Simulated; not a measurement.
# Nudged elastic band, with input and output: Sr₄Ti₄O₁₁ (charge +2) (part 2 of 2)

Sr₄Ti₄O₁₁ (defect cell, 19 atoms in the cell, total charge +2); DFT PBE, scalar-relativistic, plane waves, PAW, no spin polarisation; cutoff 420 eV, 3×3×3 k-mesh, Gaussian smearing of 0.02 eV. The structure derives from a Materials Project entry. It belongs to a series of runs on one base structure; here: climbing-image band for the jump of O by 2.51 A.

Geometry of the input (Å; fractional positions):
```
-3.9364  3.9364  3.9364
3.9364  -3.9364  3.9364
3.9364  3.9364  -3.9364
Sr -0.0007  -0.0007  -0.0014
Sr 0.5007  0.5007  0.0014
Sr 0.5007  -0.0007  0.5000
Sr -0.0007  0.5007  0.5000
Ti 0.5166  0.5166  0.5000
Ti -0.0166  -0.0166  0.5000
Ti -0.0000  0.5000  0.0000
Ti 0.5000  0.0000  0.0000
O  0.2381  0.4817  0.2564
O  0.7747  0.0183  0.2564
O  0.7253  0.4817  0.7436
O  0.2619  0.0183  0.7436
O  0.7500  0.7500  0.5000
O  0.2500  0.7500  0.0000
O  0.7500  0.2500  0.0000
O  0.4817  0.7253  0.7436
O  0.0183  0.2619  0.7436
O  0.0183  0.7747  0.2564
O  0.4817  0.2381  0.2564
```

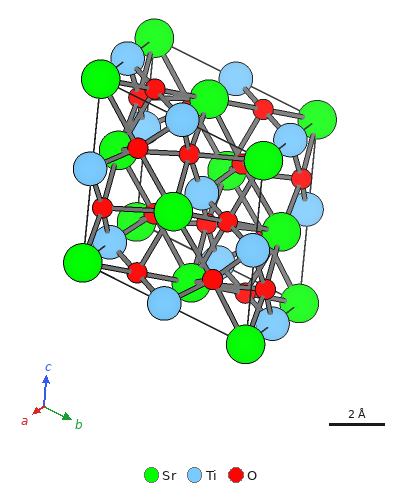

**Figure 1.** The structure as given in the input (ball-and-stick view of the cell of the calculation, seen slightly off an axis).

```
SCF converged after 6 iterations
Free energy (F): -30470.152252 eV
Harris-Foulkes:  -30470.152252 eV  (|F-HF|=1.32e-8)
Internal energy: -30470.152252 eV  (E = F + TS)
E sigma→0 (E₀):  -30470.152252 eV
Fermi energy:    10.272805 eV
--- Per-component energies (eV) ---
  E_band       = -947.892089
  E_kinetic    = 3980.273282
  E_local      = -9773.155461  (includes V_loc(G=0)·N_el)
  E_nonlocal   = 1340.956743
  E_hartree    = 3444.749298
  E_xc         = -1890.877139
  E_vxc        = -2166.818499  (∫ρ·V_xc dr)
  E_paw        = -16693.984794  (= ΣΔE_a)
  E_vpaw       = -1218.675167  (= ΣTr[D̂ρ^β])
  E_aug_tail   = 0.027182  (compensation charges beyond the density's cutoff)
  E_ewald      = -10878.141363
  E_smearing   = -0.000000  (= −TS)
  E_closure    = -0.000000  (closes the sum)
  E_deformation_potential = 39.423506  (in the stress; not in F)
  Σ components = -30470.152252   (vs F -30470.152252, Δ=0.00e0)
--- Forces (eV/Å), atoms counted from 1 ---
  atom   1  Sr     0.00154835    -0.00159974    -0.00160263
  atom   2  Sr    -0.00000289     0.00218120     0.00218248
  atom   3  Sr     0.00000307     0.00217902     0.00218113
  atom   4  Sr    -0.00154829    -0.00160178    -0.00160135
  atom   5  Ti    -0.00000094     0.00246417     0.00245648
  atom   6  Ti    -0.00000351    -0.00604523    -0.00040329
  atom   7  Ti     0.00000317    -0.00041052    -0.00604803
  atom   8  Ti     0.00000101     0.00022361     0.00022593
  atom   9  O      0.00000008     0.00068053     0.00068149
  atom  10  O      0.00000033     0.00274362    -0.00010017
  atom  11  O     -0.00000016    -0.00327146    -0.00083349
  atom  12  O      0.00000067     0.00261587     0.00029739
  atom  13  O      0.00000048    -0.00083423    -0.00327082
  atom  14  O     -0.00000093     0.00029856     0.00261624
  atom  15  O     -0.00000050    -0.00009915     0.00274348
  atom  16  O      0.00038346    -0.00034114    -0.00034073
  atom  17  O     -0.00000103     0.00055813     0.00055745
  atom  18  O      0.00000055     0.00055777     0.00055710
  atom  19  O     -0.00038293    -0.00034121    -0.00034067
  max |Σ_I F_I| component: 4.20e-5 eV/Å
--- Band table (eV; the first three rows and the last of 14) ---
  k-point 0: bands = ["-47.2143", "-47.2132", "-47.1062", "-46.8252", "-23.6685", "-23.6678", "-23.4939", "-23.4934", "-23.4537", "-23.3949", "-23.3669", "-23.3624", "-23.3297", "-23.2676", "-23.2607", "-23.2179", "-23.1993", "-23.0753", "-22.7846", "-22.7605", "-8.2125", "-8.1104", "-7.6568", "-7.4452", "-7.2151", "-7.1444", "-7.1410", "-7.0404", "-6.9391", "-6.9217", "-6.8770", "-5.2650", "-5.2455", "-5.1159", "-5.0212", "-5.0151", "-4.9871", "-4.8340", "-4.7111", "-4.6368", "-4.5935", "-4.5341", "-4.2567", "4.9498", "4.9860", "5.0402", "5.0549", "5.1089", "5.1245", "5.1484", "5.4310", "5.5067", "5.9432", "6.1642", "6.2561", "6.4202", "6.4874", "6.7607", "6.8268", "6.8742", "6.9091", "7.1081", "7.2498", "7.6802", "7.8349", "7.9173", "7.9475", "7.9916", "8.0711", "8.0736", "8.3212", "8.5182", "8.5403", "8.5837", "8.8770", "9.1656", "11.3800", "11.8467", "12.0379", "12.3155", "12.7274", "12.7615", "12.9440", "12.9614", "13.2711", "13.3088", "13.5174", "13.6443", "13.6967", "13.8343", "14.0275", "14.1431", "14.5102", "14.6980", "15.0626"]
  k-point 1: bands = ["-47.2141", "-47.2135", "-47.1062", "-46.8252", "-23.6700", "-23.6690", "-23.4972", "-23.4911", "-23.4419", "-23.4135", "-23.3750", "-23.3646", "-23.3307", "-23.2740", "-23.2706", "-23.1982", "-23.1900", "-23.0757", "-22.7726", "-22.7603", "-8.2886", "-8.1067", "-7.6867", "-7.4358", "-7.3718", "-7.2982", "-7.0170", "-6.9145", "-6.8854", "-6.8194", "-6.7292", "-5.2892", "-5.2433", "-5.1137", "-5.0868", "-5.0381", "-4.9795", "-4.8568", "-4.7493", "-4.6838", "-4.6255", "-4.5797", "-4.2053", "5.0081", "5.1075", "5.1443", "5.2005", "5.3076", "5.4057", "5.5555", "5.7374", "5.8619", "5.9220", "6.0143", "6.2318", "6.2925", "6.4507", "6.5195", "6.6433", "6.7892", "6.9474", "6.9858", "7.0833", "7.3026", "7.4550", "7.6966", "7.8737", "7.9318", "8.1050", "8.1776", "8.2950", "8.3667", "8.3978", "8.7045", "8.7744", "8.9435", "11.8451", "11.9948", "12.1260", "12.4203", "12.4533", "12.5978", "12.6910", "12.8964", "13.0434", "13.2357", "13.3100", "13.4291", "13.5039", "14.2174", "14.3226", "14.5526", "14.9315", "15.2492", "15.5545"]
  k-point 2: bands = ["-47.2141", "-47.2135", "-47.1062", "-46.8252", "-23.6700", "-23.6690", "-23.4972", "-23.4911", "-23.4419", "-23.4135", "-23.3750", "-23.3646", "-23.3307", "-23.2740", "-23.2706", "-23.1982", "-23.1900", "-23.0757", "-22.7726", "-22.7603", "-8.2886", "-8.1067", "-7.6867", "-7.4358", "-7.3718", "-7.2982", "-7.0170", "-6.9145", "-6.8854", "-6.8194", "-6.7292", "-5.2892", "-5.2433", "-5.1137", "-5.0868", "-5.0381", "-4.9795", "-4.8568", "-4.7493", "-4.6838", "-4.6255", "-4.5797", "-4.2053", "5.0081", "5.1075", "5.1443", "5.2005", "5.3076", "5.4057", "5.5555", "5.7374", "5.8619", "5.9220", "6.0143", "6.2318", "6.2925", "6.4507", "6.5195", "6.6433", "6.7892", "6.9474", "6.9858", "7.0833", "7.3026", "7.4550", "7.6966", "7.8737", "7.9318", "8.1050", "8.1776", "8.2950", "8.3667", "8.3978", "8.7045", "8.7744", "8.9435", "11.8451", "11.9948", "12.1260", "12.4203", "12.4533", "12.5978", "12.6910", "12.8964", "13.0434", "13.2357", "13.3100", "13.4291", "13.5039", "14.2174", "14.3226", "14.5526", "14.9315", "15.2492", "15.5545"]
  k-point 13: bands = ["-47.2140", "-47.2135", "-47.1062", "-46.8252", "-23.6740", "-23.6697", "-23.5041", "-23.4970", "-23.4516", "-23.4097", "-23.3719", "-23.3637", "-23.3352", "-23.2775", "-23.2731", "-23.1951", "-23.1733", "-23.0735", "-22.7627", "-22.7586", "-8.4051", "-8.1587", "-7.8741", "-7.5700", "-7.4048", "-6.9883", "-6.8998", "-6.8384", "-6.7835", "-6.7421", "-6.6371", "-5.3569", "-5.2907", "-5.2042", "-5.1125", "-5.0222", "-5.0098", "-4.8804", "-4.8756", "-4.7404", "-4.5655", "-4.4709", "-4.1842", "5.0384", "5.0933", "5.1329", "5.3188", "5.3735", "5.5970", "5.6389", "5.6601", "5.8512", "5.9712", "6.0413", "6.1457", "6.2624", "6.4066", "6.4732", "6.7071", "6.8154", "6.9926", "7.0144", "7.1716", "7.3071", "7.5508", "7.6569", "7.7316", "7.7653", "7.9713", "7.9887", "8.0842", "8.3427", "8.5502", "8.5879", "8.9235", "8.9299", "11.8961", "11.8991", "11.9994", "12.2542", "12.5263", "12.6372", "12.6745", "12.8872", "13.1299", "13.3071", "13.3833", "13.5049", "13.6543", "14.0245", "14.4885", "14.5254", "14.7172", "15.6110", "15.6811"]
this run last wrote the band of iteration 18 to [file]
--- NEB band (5 images, 18 band iterations, 474 SCF iterations) ---
  forward barrier  = 0.638831 eV
  backward barrier = 0.638831 eV
  lagrangian_above_aufbau_ev (what the smearing adds, to first order; not taken off the barriers): saddle image -0.000000 eV, end points -0.000000 and -0.000000 eV
  climbing image's point = of an order that was not read
  energies are F+E_penalty+E_count in eV, relative to image 0
  image     s (Å)  Δ vs image 0  max|band force component| (eV/Å)
      0    0.0000      0.000000                                 —
      1    0.6966      0.286975                          1.853e-2
  *   2    1.3930      0.638831                          6.046e-3
      3    2.0895      0.286975                          1.853e-2
      4    2.7861     -0.000000                                 —
  climbing-image geometry (image 2):
  cell:  # Å, volume = 243.9861 Å³
    - [-3.9364226094, 3.9364226094, 3.9364226094]
    - [3.9364226094, -3.9364226094, 3.9364226094]
    - [3.9364226094, 3.9364226094, -3.9364226094]
  atoms:
    - { symbol: Sr, position: [-0.008509042138551894, -0.007974191741708558, -0.007974230724121498] }
    - { symbol: Sr, position: [0.4961588734246707, 0.49807945886721267, -0.0019205242171864252] }
    - { symbol: Sr, position: [0.49615891401109286, -0.001920591604066692, 0.4980794329808382] }
    - { symbol: Sr, position: [-0.008509040394142277, 0.49946516919573325, 0.4994651661702399] }
    - { symbol: Ti, position: [0.5201039507728642, 0.510051973989676, 0.5100519622242994] }
    - { symbol: Ti, position: [-0.02812152972866394, -0.017950657934849235, 0.4898291498777262] }
    - { symbol: Ti, position: [-0.02812150493057619, 0.4898291436084181, -0.01795065793798567] }
    - { symbol: Ti, position: [0.48821142946868534, -0.005894299592711955, -0.005894295043283093] }
    - { symbol: O, position: [0.20766627595482354, 0.35383312774135706, 0.3538331484815543] }
    - { symbol: O, position: [0.7715134632372592, 0.010294104265383908, 0.26121935779626526] }
    - { symbol: O, position: [0.723749450039811, 0.4746119633980807, 0.7491374918943774] }
    - { symbol: O, position: [0.2640052392187202, 0.01336222098966669, 0.7506430054428328] }
    - { symbol: O, position: [0.7237494415702536, 0.749137481772963, 0.4746119529025526] }
    - { symbol: O, position: [0.26400523085945193, 0.7506430203446208, 0.013362232214535114] }
    - { symbol: O, position: [0.7715134713996253, 0.261219371540803, 0.01029411521739279] }
    - { symbol: O, position: [0.5216084497753523, 0.761433348349674, 0.7614333469728631] }
    - { symbol: O, position: [0.026604230307653742, 0.26330212409247056, 0.7633021213036457] }
    - { symbol: O, position: [0.026604244957846246, 0.7633021290251549, 0.2633021225403488] }
    - { symbol: O, position: [0.5216084521938231, 0.2601751036921209, 0.2601751019031043] }
```

### The last band as extended XYZ (Å, eV, eV/Å)
```
19
Lattice="-3.9364 3.9364 3.9364 3.9364 -3.9364 3.9364 3.9364 3.9364 -3.9364" Properties=species:S:1:pos:R:3:forces:R:3 image=0 energy=-30470.79108
Sr   -0.0054   -0.0054    0.0000    0.0037   0.0037   0.0000
Sr    0.0054    0.0054    3.9364   -0.0037  -0.0037   0.0000
Sr   -0.0054    3.9418    0.0000    0.0037  -0.0037   0.0000
Sr    3.9418   -0.0054    0.0000   -0.0037   0.0037   0.0000
Ti    1.9682    1.9682    2.0991    0.0000   0.0000  -0.0061
Ti    1.9682    1.9682   -2.0991    0.0000   0.0000   0.0061
Ti    1.9682   -1.9682    1.9682    0.0000   0.0000   0.0000
Ti   -1.9682    1.9682    1.9682    0.0000   0.0000   0.0000
O     1.9682    0.0504    1.8240    0.0000   0.0059   0.0009
O    -1.9682    3.9868    2.1124    0.0000   0.0059  -0.0009
O     1.9682    3.8860    1.8240    0.0000  -0.0059   0.0009
O     1.9682    3.8860   -1.8240    0.0000  -0.0059  -0.0009
O     1.9682    1.9682    3.9364    0.0000   0.0000   0.0000
O     1.9682   -1.9682    3.9364    0.0000   0.0000   0.0000
O    -1.9682    1.9682    3.9364    0.0000   0.0000   0.0000
O     3.8860    1.9682    1.8240   -0.0059   0.0000   0.0009
O     3.8860    1.9682   -1.8240   -0.0059   0.0000  -0.0009
O     3.9868   -1.9682    2.1124    0.0059   0.0000  -0.0009
O     0.0504    1.9682    1.8240    0.0059   0.0000   0.0009
19
Lattice="-3.9364 3.9364 3.9364 3.9364 -3.9364 3.9364 3.9364 3.9364 -3.9364" Properties=species:S:1:pos:R:3:forces:R:3 image=1 energy=-30470.50411
Sr   -0.0036   -0.0246   -0.0327    0.0290   0.0384  -0.0238
Sr    0.0092   -0.0151    3.9182    0.0163   0.0301  -0.0373
Sr   -0.0092    3.9214   -0.0182   -0.0163   0.0301  -0.0373
Sr    3.9400   -0.0246   -0.0327   -0.0290   0.0384  -0.0238
Ti    1.9682    1.9814    2.0838    0.0000  -0.0563   0.0258
Ti    1.9682    1.9129   -2.1109    0.0000   0.0735  -0.0360
Ti    1.9682   -2.0723    1.8715    0.0000   0.0873  -0.0307
Ti   -1.9682    1.9152    1.9140    0.0000   0.0357  -0.0428
O     1.9682    0.3693    1.3321    0.0000  -0.4852   0.5516
O    -1.9682    4.0492    2.1360    0.0000   0.0497   0.0678
O     1.9682    3.9359    1.7991    0.0000   0.0417   0.0046
O     1.9682    3.9303   -1.8664    0.0000   0.0180  -0.0380
O     1.9682    1.8022    3.9332    0.0000   0.0687  -0.0347
O     1.9682   -1.8667    3.9549    0.0000   0.0197   0.0042
O    -1.9682    1.9744    3.9790    0.0000  -0.0638  -0.0877
O     3.9235    2.0663    1.9738   -0.0239   0.0425  -0.1261
O     3.9163    2.0468   -1.8410   -0.0101  -0.0055  -0.0049
O     3.9565   -1.8896    2.0954    0.0101  -0.0055  -0.0049
O     0.0129    2.0663    1.9738    0.0239   0.0425  -0.1261
19
Lattice="-3.9364 3.9364 3.9364 3.9364 -3.9364 3.9364 3.9364 3.9364 -3.9364" Properties=species:S:1:pos:R:3:forces:R:3 image=2 energy=-30470.15225
Sr   -0.0293   -0.0335   -0.0335    0.0015  -0.0016  -0.0016
Sr    0.0000   -0.0151    3.9213    0.0000   0.0022   0.0022
Sr    0.0000    3.9213   -0.0151    0.0000   0.0022   0.0022
Sr    3.9657   -0.0335   -0.0335   -0.0015  -0.0016  -0.0016
Ti    1.9682    2.0473    2.0473    0.0000   0.0025   0.0025
Ti    1.9682    1.8881   -2.1095    0.0000  -0.0060  -0.0004
Ti    1.9682   -2.1095    1.8881    0.0000  -0.0004  -0.0060
Ti   -1.9682    1.9218    1.9218    0.0000   0.0002   0.0002
O     1.9682    0.8175    0.8175    0.0000   0.0007   0.0007
O    -1.9682    4.0248    2.0493    0.0000   0.0027  -0.0001
O     1.9682    3.9296    1.7683    0.0000  -0.0033  -0.0008
O     1.9682    3.9415   -1.8630    0.0000   0.0026   0.0003
O     1.9682    1.7683    3.9296    0.0000  -0.0008  -0.0033
O     1.9682   -1.8630    3.9415    0.0000   0.0003   0.0026
O    -1.9682    2.0493    4.0248    0.0000  -0.0001   0.0027
O     3.9414    2.0533    2.0533    0.0004  -0.0003  -0.0003
O     3.9364    2.0729   -1.8635    0.0000   0.0006   0.0006
O     3.9364   -1.8635    2.0729    0.0000   0.0006   0.0006
O    -0.0050    2.0533    2.0533   -0.0004  -0.0003  -0.0003
19
Lattice="-3.9364 3.9364 3.9364 3.9364 -3.9364 3.9364 3.9364 3.9364 -3.9364" Properties=species:S:1:pos:R:3:forces:R:3 image=3 energy=-30470.50411
Sr   -0.0036   -0.0327   -0.0246    0.0290  -0.0238   0.0384
Sr   -0.0092   -0.0182    3.9214   -0.0163  -0.0373   0.0301
Sr    0.0092    3.9182   -0.0151    0.0163  -0.0373   0.0301
Sr    3.9400   -0.0327   -0.0246   -0.0290  -0.0238   0.0384
Ti    1.9682    2.0838    1.9814    0.0000   0.0258  -0.0564
Ti    1.9682    1.8715   -2.0723    0.0000  -0.0307   0.0873
Ti    1.9682   -2.1109    1.9129    0.0000  -0.0360   0.0734
Ti   -1.9682    1.9140    1.9152    0.0000  -0.0428   0.0357
O     1.9682    1.3321    0.3693    0.0000   0.5516  -0.4852
O    -1.9682    3.9790    1.9744    0.0000  -0.0877  -0.0638
O     1.9682    3.9332    1.8022    0.0000  -0.0347   0.0687
O     1.9682    3.9549   -1.8667    0.0000   0.0042   0.0197
O     1.9682    1.7991    3.9359    0.0000   0.0046   0.0417
O     1.9682   -1.8664    3.9303    0.0000  -0.0380   0.0180
O    -1.9682    2.1360    4.0492    0.0000   0.0678   0.0497
O     3.9235    1.9738    2.0663   -0.0239  -0.1261   0.0425
O     3.9565    2.0954   -1.8896    0.0101  -0.0049  -0.0055
O     3.9163   -1.8410    2.0468   -0.0101  -0.0049  -0.0055
O     0.0129    1.9738    2.0663    0.0239  -0.1261   0.0425
19
Lattice="-3.9364 3.9364 3.9364 3.9364 -3.9364 3.9364 3.9364 3.9364 -3.9364" Properties=species:S:1:pos:R:3:forces:R:3 image=4 energy=-30470.79108
Sr   -0.0054    0.0000   -0.0054    0.0037   0.0000   0.0037
Sr   -0.0054    0.0000    3.9418    0.0037   0.0000  -0.0037
Sr    0.0054    3.9364    0.0054   -0.0037   0.0000  -0.0037
Sr    3.9418    0.0000   -0.0054   -0.0037   0.0000   0.0037
Ti    1.9682    2.0991    1.9682    0.0000  -0.0061   0.0000
Ti    1.9682    1.9682   -1.9682    0.0000   0.0000   0.0000
Ti    1.9682   -2.0991    1.9682    0.0000   0.0061   0.0000
Ti   -1.9682    1.9682    1.9682    0.0000   0.0000   0.0000
O     1.9682    1.8240    0.0504    0.0000   0.0009   0.0059
O    -1.9682    3.9364    1.9682    0.0000   0.0000   0.0000
O     1.9682    3.9364    1.9682    0.0000   0.0000   0.0000
O     1.9682    3.9364   -1.9682    0.0000   0.0000   0.0000
O     1.9682    1.8240    3.8860    0.0000   0.0009  -0.0059
O     1.9682   -1.8240    3.8860    0.0000  -0.0009  -0.0059
O    -1.9682    2.1124    3.9868    0.0000  -0.0009   0.0059
O     3.8860    1.8240    1.9682   -0.0059   0.0009   0.0000
O     3.9868    2.1124   -1.9682    0.0059  -0.0009   0.0000
O     3.8860   -1.8240    1.9682   -0.0059  -0.0009   0.0000
O     0.0504    1.8240    1.9682    0.0059   0.0009   0.0000
```

### Key numbers

- outcome: converged
- highest image above the start: 0.639 eV
- highest image above the end: 0.639 eV
- electrons treated: 152
- wall time: 14 min (CPU time 71 min)
- peak memory: 2.2 GiB

### Remarks

Whether the highest image is a saddle point, and of what order, was not checked.

Hardware: 8 threads of AMD EPYC (Zen 3). The host was shared with other jobs. The program was a development build.
